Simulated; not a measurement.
Cell and atoms:

```
CELL_PARAMETERS angstrom
2.45991 -0.01778 -0.00397
0.02024 3.32802 -0.00395
0.00879 0.01177 5.09239
ATOMIC_POSITIONS crystal
Cu 0.50000 0.00000 0.50000
Cu 0.00000 0.50000 0.00000
O 0.00026 0.99974 0.25000
O 0.99974 0.00026 0.75000
```

What crystal do these data define?

The formula is CuO. Within 0.01 Å the space group is Pmmm (No. 47), primitive orthorhombic. The cell has 4 atoms, namely 2 Cu, 2 O. Each Cu atom is coordinated by four O in a distorted square planar arrangement at 1.77 to 2.10 Å. Each O has four Cu in a distorted tetrahedral arrangement at 1.77 to 2.10 Å. Some metal-metal contacts may not be counted. The bonds build a three-dimensional framework.

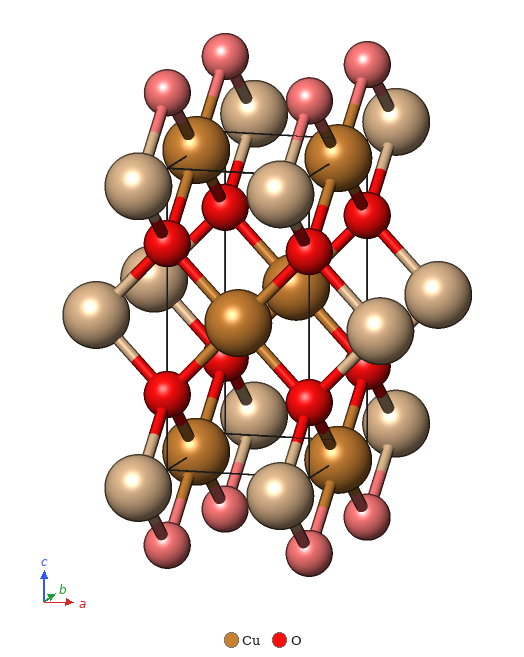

Structure drawing (ball-and-stick), viewed slightly off an axis. The edges of the unit cell are marked. Periodic images bonded to atoms of the box are shown as well, in fainter colours. Colours: copper orange, oxygen red.

The model was built from a structure listed in the Materials Project. The cell was then strained or its atoms displaced on purpose. A calculation with the program used it as input.

At this level of theory the run's own cell isn't at rest (compressed, at 15 GPa and forces up to 1.9 eV/Å), so its distances can differ from those at equilibrium, the more so the softer the solid.

The PBEsol single point behind this (4 atoms in its input) took 53 s on one thread of virtual AMD Turin (Zen 5), with a peak memory of 1.3 GiB. Launch command: `dft run input.yaml --threads 1 --pin off --max-ram 2560MiB --backend cpu --events-out ev --progress --plain --runs-dir out`. The host was shared with other jobs. The program was a development build.
